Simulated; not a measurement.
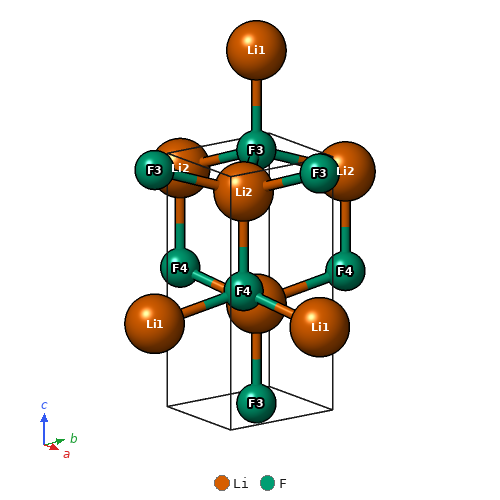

The system is LiF (P6_3mc, No. 186; 4 atoms in the cell); the picture shows the reference structure. 
- The energy is mapped over volume and the cell's shape.
- First axis: volume per atom. Second axis: c/a of the conventional cell.
- Nothing is relaxed (fractional coordinates fixed).
- The scan uses an 11 × 11 grid.
- Points are written as (first, second).
- Energies: meV/atom, counted from the lowest grid point.
- Level of theory: DFT LDA, scalar-relativistic, plane waves, PAW. Settings: cutoff 520 eV, k-mesh 9×9×6 in the order of the run's cell vectors, gaussian smearing 0.05 eV, no spin polarisation.

Its coordinates:

```
CELL_PARAMETERS angstrom
3.03009 0.00000 0.00000
-1.51505 2.62414 0.00000
0.00000 0.00000 4.65902
ATOMIC_POSITIONS crystal
Li 0.33333 0.66667 0.38398
Li 0.66667 0.33333 0.88398
F 0.33333 0.66667 0.99102
F 0.66667 0.33333 0.49102
```

Range: volume per atom from 7.780 to 10.743 Å³; c/a of the conventional cell from 1.363 to 1.735.

Q: What landscape does the calculation give?

A: The lowest grid point is at (9.261 Å³, 1.538). It is the only kind of minimum in the scanned range. The highest grid point, (7.780 Å³, 1.735), lies 114 meV/atom above the lowest. Round the minimum the two coordinates are weakly coupled (coupling −0.05 in units of the two stiffnesses). The gap on the k-mesh is 7.8 eV at the lowest point and runs from 7.0 to 9.0 eV over the map.

| c/a of the conventional cell ↓, volume per atom → | 7.780 | 8.076 | 8.372 | 8.669 | 8.965 | 9.261 | 9.558 | 9.854 | 10.150 | 10.447 | 10.743 |
| --- | --- | --- | --- | --- | --- | --- | --- | --- | --- | --- | --- |
| 1.735 | 114 | 82 | 59 | 43 | 33 | 27 | 26 | 28 | 34 | 42 | 52 |
| 1.693 | 98 | 68 | 46 | 31 | 22 | 18 | 17 | 21 | 27 | 35 | 46 |
| 1.653 | 85 | 56 | 36 | 22 | 14 | 10 | 11 | 15 | 21 | 31 | 42 |
| 1.614 | 75 | 47 | 28 | 15 | 7 | 5 | 6 | 10 | 18 | 27 | 39 |
| 1.575 | 68 | 42 | 23 | 10 | 3 | 1 | 3 | 8 | 15 | 25 | 38 |
| 1.538 | 66 | 39 | 21 | 9 | 2 | 0 | 2 | 7 | 15 | 25 | 37 |
| 1.501 | 66 | 40 | 22 | 10 | 3 | 1 | 3 | 8 | 16 | 27 | 39 |
| 1.465 | 71 | 45 | 26 | 14 | 7 | 5 | 6 | 12 | 19 | 30 | 42 |
| 1.430 | 80 | 53 | 33 | 21 | 13 | 11 | 12 | 17 | 24 | 34 | 46 |
| 1.396 | 92 | 65 | 44 | 31 | 23 | 20 | 20 | 25 | 32 | 41 | 52 |
| 1.363 | 110 | 81 | 59 | 45 | 36 | 31 | 31 | 35 | 41 | 50 | 60 |

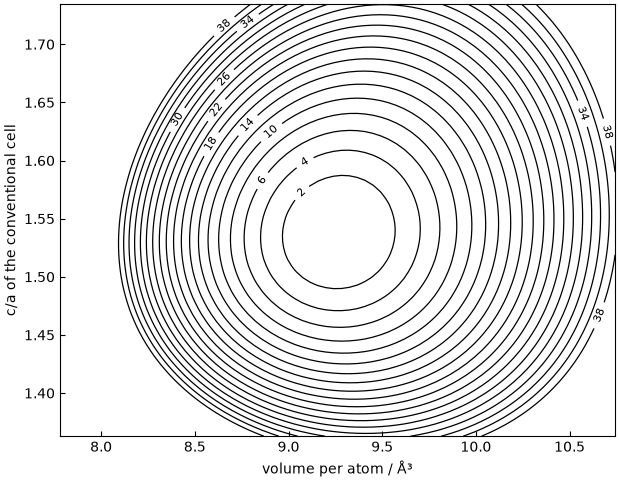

Drawn: contour lines labelled in meV/atom (none above 38). Between grid points the surface is interpolated.

Time for the 121 points that were run: 110 s on 1 thread of AMD EPYC 9R45 (Zen 5), with other jobs on the host.
